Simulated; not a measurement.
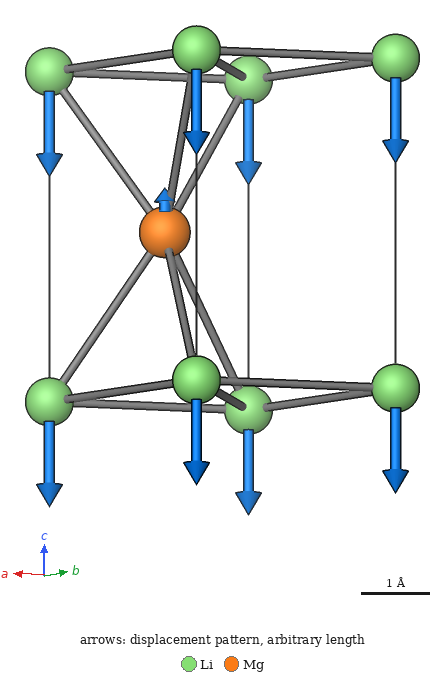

One vibrational mode of crystalline LiMg at the zone centre. The blue arrows are the displacements of the atoms (eigenvector over the root of the mass), of arbitrary overall length and sign. The picture is a ball-and-stick view of the cell of the calculation, seen from a free direction.

These are results of DFT LDA, scalar-relativistic, plane waves, PAW, not measurements. (plane-wave cutoff 420 eV; k-point mesh 18 × 18 × 8; occupations fermi dirac; smearing width 0.15 eV; no spin polarisation)

The frequencies depend somewhat on the k-mesh and the smearing.

Question: Give the symmetry, activity and frequency of this mode.

Answer: This is the A₂″ mode at 320 cm⁻¹, the highest optical level, infrared-active by symmetry. The Li sublattice moves against the Mg sublattice, along c; the kinetic energy is shared as Li 78 %, Mg 22 %. The crystal is a metal, so free carriers screen the infrared response.

Run time: the LDA phonon run behind this needed 15 min of wall time on 2 threads of Intel Xeon at 2.5 GHz (Skylake/Cascade Lake), with a peak memory of 1 GiB. The host was shared with other jobs. The program was a development build.
